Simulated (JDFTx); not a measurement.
**Single-point calculation at one volume of an equation of state of Al**

Al (1 atom in the cell), computed with Kohn-Sham DFT of a periodic cell, r2SCAN, SG15-PBE-1.2, no spin polarisation (JDFTx 1.7.0 (patched build)).

The structure derives from an entry of the Crystallography Open Database. It belongs to a series of runs on one base structure; here: volume scaled by 1.02.

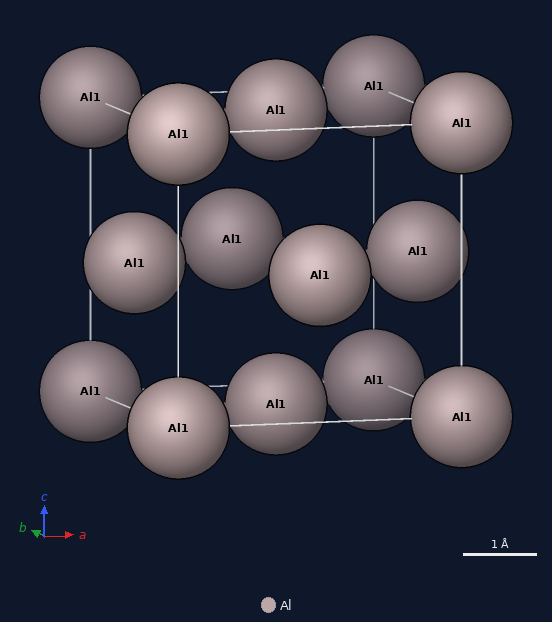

**Figure 1.** The structure as given in the input (spheres-only view of the cell 4 times as large as that of the calculation, set on its symmetry axes, seen slightly off an axis; atoms are numbered from 1 in the order of the input).

Input
```
lattice Face-Centered Cubic 7.7033351150
coords-type Lattice
ion Al     0.0000000000     0.0000000000     0.0000000000 1

ion-species pseudo/Al.upf
elec-cutoff 40
elec-ex-corr mgga-x-r2scan mgga-c-r2scan
kpoint-folding 11 11 11
elec-smearing Fermi 0.0018374661
elec-n-bands 11
electronic-SCF nIterations 100 energyDiffThreshold 1e-09
electronic-minimize nIterations 30 energyDiffThreshold 1e-7
forces-output-coords Cartesian

dump-name run.$VAR
dump End Ecomponents EigStats BandEigs Kpoints Forces Stress
```

Hardware: 1 thread of Arm Neoverse V2, 24 GiB of memory available, shared host.

Launch command:
```bash
jdftx -c 1 -i Al.in -o Al.out
```

What the program printed
```
*************** JDFTx 1.7.0 (patched build) ***************

Input parsed successfully to the following command list (including defaults):
[... the input with its defaults ...]

---------- Setting up symmetries ----------

Found 48 point-group symmetries of the bravais lattice
Found 48 space-group symmetries with basis
Applied RMS atom displacement 0 bohrs to make symmetries exact.

---------- Initializing the Grid ----------
R =
[            0      3.85167      3.85167  ]
[      3.85167            0      3.85167  ]
[      3.85167      3.85167            0  ]
unit cell volume = 114.282
G =
[  -0.815645   0.815645   0.815645  ]
[   0.815645  -0.815645   0.815645  ]
[   0.815645   0.815645  -0.815645  ]
Minimum fftbox size, Smin = [  32  32  32  ]
Chosen fftbox size, S = [  32  32  32  ]

---------- Exchange Correlation functional ----------
Initialized LibXC exchange functional 'Re-regularized SCAN exchange by Furness et al'
Initialized LibXC correlation functional 'Re-regularized SCAN correlation by Furness et al'

---------- Setting up pseudopotentials ----------
Width of ionic core gaussian charges (only for fluid interactions / plotting) set to 0

Reading pseudopotential file 'pseudo/Al.upf':
  'Al' pseudopotential, 'PBE' functional
  Generated using ONCVPSP code by D. R. Hamann
  11 valence electrons, 0 orbitals, 4 projectors, 602 radial grid points, with lMax = 1
  Core radius for overlap checks: 2.11 bohrs.

Initialized 1 species with 1 total atoms.

Folded 1 k-points by 11x11x11 to 1331 k-points.

---------- Setting up k-points, bands, fillings ----------
Reduced to 56 k-points under symmetry.
Computing the number of bands and number of electrons
Calculating initial fillings.
nElectrons:  11.000000   nBands: 11   nStates: 56

----- Setting up reduced wavefunction bases (one per k-point) -----
average nbasis = 1380.929 , ideal nbasis = 1380.894

---------- Setting up ewald sum ----------
Optimum gaussian width for ewald sums = 1.963591 bohr.
Real space sum over 2197 unit cells with max indices [  6  6  6  ]
Reciprocal space sum over 2197 terms with max indices [  6  6  6  ]

---------- Allocating electronic variables ----------
Initializing wave functions:  (No orbitals for LCAO)  bandwidth-limited random numbers

Setting the auxilliary hamiltonian equal to the subspace hamiltonian.

-------- Electronic minimization -----------
Will mix electronic and kinetic density at each iteration.
	FillingsUpdate:  mu: +0.967446365  nElectrons: 11.000000
	FillingsUpdate:  mu: +0.166523648  nElectrons: 11.000000
SCF: Cycle:  0   F: -66.205634642846704   dF: -3.341e+01   |Residual|: 1.049e+01   |deigs|: 3.014e+00
	FillingsUpdate:  mu: +0.105808425  nElectrons: 11.000000
SCF: Cycle:  1   F: -67.480908818725268   dF: -1.275e+00   |Residual|: 1.118e+01   |deigs|: 5.366e-01
	FillingsUpdate:  mu: -0.139853721  nElectrons: 11.000000
SCF: Cycle:  2   F: -65.724500522137646   dF: +1.756e+00   |Residual|: 1.826e+01   |deigs|: 6.235e-01
	FillingsUpdate:  mu: +0.454583809  nElectrons: 11.000000
SCF: Cycle:  3   F: -68.819104828503896   dF: -3.095e+00   |Residual|: 6.888e+00   |deigs|: 2.670e+00
	FillingsUpdate:  mu: +0.419961983  nElectrons: 11.000000
SCF: Cycle:  4   F: -69.195146931459490   dF: -3.760e-01   |Residual|: 2.849e+00   |deigs|: 4.048e-01
	FillingsUpdate:  mu: +0.393154041  nElectrons: 11.000000
SCF: Cycle:  5   F: -69.245819002580205   dF: -5.067e-02   |Residual|: 1.194e-01   |deigs|: 2.280e-01
	FillingsUpdate:  mu: +0.393997239  nElectrons: 11.000000
SCF: Cycle:  6   F: -69.246743806150718   dF: -9.248e-04   |Residual|: 3.739e-02   |deigs|: 1.178e-02
	FillingsUpdate:  mu: +0.394125135  nElectrons: 11.000000
SCF: Cycle:  7   F: -69.246853727106952   dF: -1.099e-04   |Residual|: 1.497e-02   |deigs|: 7.182e-03
	FillingsUpdate:  mu: +0.394094907  nElectrons: 11.000000
SCF: Cycle:  8   F: -69.246862747517795   dF: -9.020e-06   |Residual|: 1.355e-02   |deigs|: 1.181e-03
	FillingsUpdate:  mu: +0.394059375  nElectrons: 11.000000
SCF: Cycle:  9   F: -69.246863696513827   dF: -9.490e-07   |Residual|: 3.745e-03   |deigs|: 6.385e-04
	FillingsUpdate:  mu: +0.394053981  nElectrons: 11.000000
SCF: Cycle: 10   F: -69.246863743246792   dF: -4.673e-08   |Residual|: 1.890e-03   |deigs|: 6.121e-05
	FillingsUpdate:  mu: +0.394046168  nElectrons: 11.000000
SCF: Cycle: 11   F: -69.246863753477243   dF: -1.023e-08   |Residual|: 7.839e-04   |deigs|: 5.289e-05
	FillingsUpdate:  mu: +0.394043257  nElectrons: 11.000000
SCF: Cycle: 12   F: -69.246863754710816   dF: -1.234e-09   |Residual|: 8.661e-05   |deigs|: 4.112e-05
	FillingsUpdate:  mu: +0.394043260  nElectrons: 11.000000
SCF: Cycle: 13   F: -69.246863755145171   dF: -4.344e-10   |Residual|: 3.514e-05   |deigs|: 6.566e-05
	FillingsUpdate:  mu: +0.394043141  nElectrons: 11.000000
SCF: Cycle: 14   F: -69.246863755195008   dF: -4.984e-11   |Residual|: 5.971e-06   |deigs|: 3.177e-05
SCF: Converged (|Delta E|<1.000000e-09 for 2 iters).

Setting wave functions to eigenvectors of Hamiltonian

# Stress tensor in Cartesian coordinates [Eh/a0^3]:
[  0.000116249            0            0  ]
[            0  0.000116249            0  ]
[            0            0  0.000116249  ]

# Ionic positions in lattice coordinates:
ion Al   0.000000000000000   0.000000000000000   0.000000000000000 1

# Forces in Cartesian coordinates:
force Al  -0.000000000000000  -0.000000000000000   0.000000000000000 1

# Energy components:
   Eewald =      -36.0083199475196380
       EH =       17.3796119390744046
     Eloc =      -57.1007696945077612
      Enl =      -15.1405959678367950
      Exc =       -7.8625464775382028
       KE =       29.4858929382892363
-------------------------------------
     Etot =      -69.2467272100387561
       TS =        0.0001365451562463
-------------------------------------
        F =      -69.2468637551950081

IonicMinimize: Iter:   0  F: -69.246863755195008  |grad|_K:  0.000e+00
IonicMinimize: Converged (|grad|_K<1.000000e-04).

Dumping 'run.eigStats' ...
	eMin: -3.551786 at state 0 ( [ +0.000000 +0.000000 +0.000000 ] spin 0 )
	HOMO: +0.392482 at state 32 ( [ +0.000000 +0.363636 -0.454545 ] spin 0 )
	mu  : +0.394043
	LUMO: +0.395427 at state 38 ( [ +0.090909 +0.181818 +0.454545 ] spin 0 )
	eMax: +1.370558 at state 34 ( [ +0.000000 +0.454545 +0.454545 ] spin 0 )
	HOMO-LUMO gap: +0.002946
	Optical gap  : +0.029044 at state 32 ( [ +0.000000 +0.363636 -0.454545 ] spin 0 )
Done!
```

Summary

- outcome: converged
- space group (tolerance 0.01 Å): Fm-3m (225)
- electrons treated: 11
- free energy: −1884.3032 eV
- Fermi energy: 10.722 eV
- gap on the k-point mesh: none (metallic)
- pressure: −3.42 GPa
- largest force (length of the vector): under 0.001 eV/Å
- wall time: 62 s
- peak memory: 0.06 GiB

Points of doubt noted for this run: metagga forces on grid.
